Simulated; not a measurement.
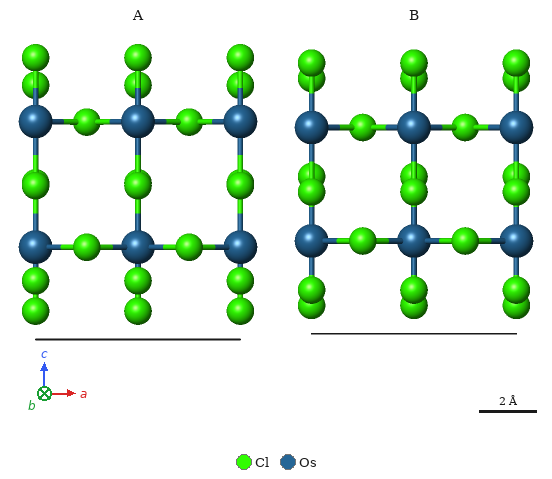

Two geometries of a slab of composition OsCl5 (cut from the Cmmm phase), drawn at one scale. One is the start of a relaxation, the other its converged end. A ball-and-stick model of the 2 × 1 repeat of the cell, outlined in the plane, without the vacuum, seen along the b axis.

Computed with an electronic-structure code, DFT PBE+D3(BJ), scalar-relativistic, plane waves, PAW. Settings: plane-wave cutoff 420 eV; k-point mesh 10 × 4 × 1; occupations gaussian; smearing width 0.05 eV; collinear spin; dipole correction; atoms relaxed in a fixed cell; force threshold 0.02 eV/Å; at most 60 steps.

Which of the two is the end point?

Structure A is the relaxed one. Case: (1 0 0) slab, atoms relaxed. The slab is the (1 0 0) face of OsCl4. The largest move relative to the layer's centre is that of a Cl atom, 0.33 Å along the normal (+c). Largest moves by element: Cl 0.33 Å, Os 0.22 Å. The cell stays as it was. Some distances before and after: Cl–Os 2.268 → 2.253 Å, Cl–Os 2.383 → 2.391 Å. Over 5 geometry steps the energy falls by 43.1 meV per cell of the calculation. The largest force component goes from 0.34 to 0.0027 eV/Å. The program noted that the starting moments weren't kept. The run may lie on a higher electronic state than the lowest, so the end point isn't shown to be the ground-state structure.

Time and hardware: the PBE+D3(BJ) relaxation behind this (12 atoms in its input) took 26 min of wall time on one thread (processor not recorded). The program was a development build.
